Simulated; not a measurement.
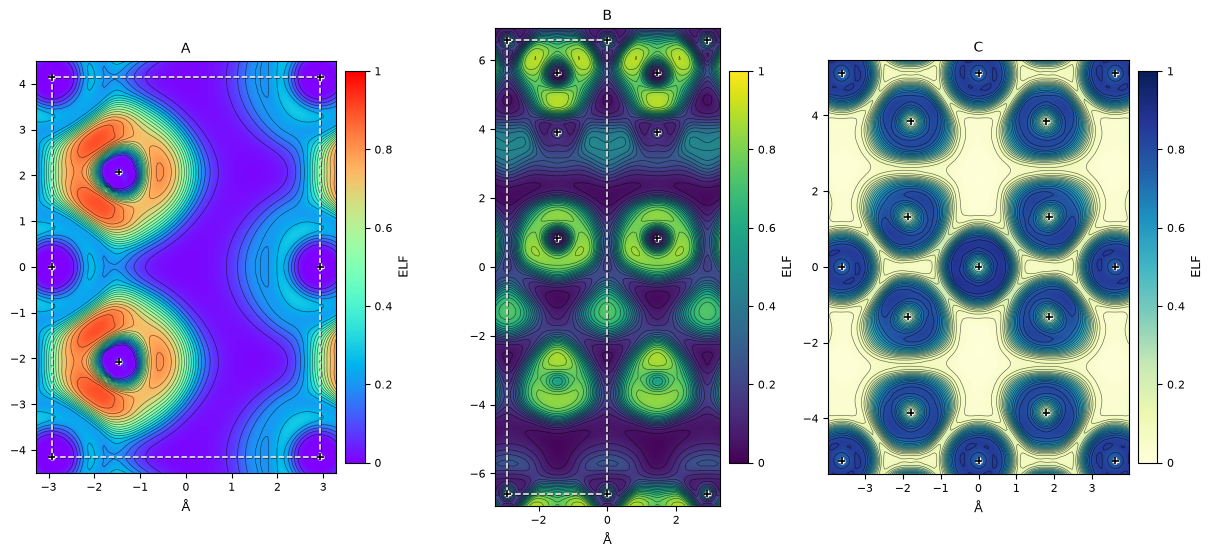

The electron localisation function of 3 systems, each on a plane through atoms (crosses mark nuclei in the plane).

All numbers below come from DFT, PBE, plane-wave PAW, default files, scalar-relativistic.

System 1: InP, the (110) plane of the conventional cell. Space group F-43m; computed pressure about 3 GPa in this cell.

System 2: Si$_{3}$N$_{4}$, the (110) plane of the conventional cell. Space group P6₃/m; computed pressure about 6 GPa in this cell.

```yaml
crystal:
  lattice:
    - [7.60200, 0.00000, 0.00000]
    - [-3.80100, 6.58353, 0.00000]
    - [0.00000, 0.00000, 2.90600]
  atoms:
    - { symbol: Si, position: [0.76848, 0.17456, 0.25000] }
    - { symbol: Si, position: [0.59392, 0.76848, 0.75000] }
    - { symbol: Si, position: [0.82544, 0.59392, 0.25000] }
    - { symbol: Si, position: [0.23152, 0.82544, 0.75000] }
    - { symbol: Si, position: [0.40608, 0.23152, 0.25000] }
    - { symbol: Si, position: [0.17456, 0.40608, 0.75000] }
    - { symbol: N, position: [0.03050, 0.33025, 0.25000] }
    - { symbol: N, position: [0.70025, 0.03050, 0.75000] }
    - { symbol: N, position: [0.66975, 0.70025, 0.25000] }
    - { symbol: N, position: [0.96950, 0.66975, 0.75000] }
    - { symbol: N, position: [0.29975, 0.96950, 0.25000] }
    - { symbol: N, position: [0.33025, 0.29975, 0.75000] }
    - { symbol: N, position: [0.66667, 0.33333, 0.25000] }
    - { symbol: N, position: [0.33333, 0.66667, 0.75000] }
```

System 3: Hf$_{7}$CO$_{16}$ (cell with a defect), the (011̄) plane of the calculation cell. Computed pressure about −2 GPa in this cell.

```
C Hf O
1.0
     0.00000    5.11500    5.11500
     5.11500    0.00000    5.11500
     5.11500    5.11500    0.00000
C Hf O
1 7 16
Direct
  0.00000 0.00000 0.00000
  0.00000 0.00000 0.50000
  0.00000 0.50000 0.00000
  0.00000 0.50000 0.50000
  0.50000 0.00000 0.00000
  0.50000 0.00000 0.50000
  0.50000 0.50000 0.00000
  0.50000 0.50000 0.50000
  0.12885 0.12885 0.12885
  0.12885 0.12885 0.61345
  0.12885 0.61345 0.12885
  0.12852 0.62383 0.62383
  0.61345 0.12885 0.12885
  0.62383 0.12852 0.62383
  0.62383 0.62383 0.12852
  0.62383 0.62383 0.62383
  0.37617 0.37617 0.37617
  0.37617 0.37617 0.87148
  0.37617 0.87148 0.37617
  0.38655 0.87115 0.87115
  0.87148 0.37617 0.37617
  0.87115 0.38655 0.87115
  0.87115 0.87115 0.38655
  0.87115 0.87115 0.87115
```

Q: Which map belongs to which system?

A: Panel A is system 1, InP: the plane holds In and P. In–P (2.54 Å): the ELF peaks at about 0.90 in the valence shell of P, 0.8 Å from its nucleus, and is about 0.55 at the midpoint. Panel B is system 2, Si$_{3}$N$_{4}$: the plane holds Si and N. Si–N (1.74 Å): the ELF peaks at about 0.90 between the atoms, as expected for a polar covalent bond. Panel C is system 3, Hf$_{7}$CO$_{16}$: the plane holds C, Hf and O. Hf–O (2.22 Å): the ELF peaks at about 0.85 in the valence shell of O, 0.6 Å from its nucleus, and drops to about 0.15 between the two atoms (no shared electron pair shows on this line).

Timing: 3 timed runs behind this (inputs of 2 to 24 atoms) took 4.7 to 28 s of wall time each, on one thread of AMD EPYC 9R45 (Zen 5) or Intel Xeon Platinum 8375C (Ice Lake), where recorded. Launch command: `dft run input.yaml --threads 1 --pin off --max-ram 2560MiB --backend cpu --events-out ev --progress --plain --runs-dir out`. Some hosts were shared, and the program was a development build.
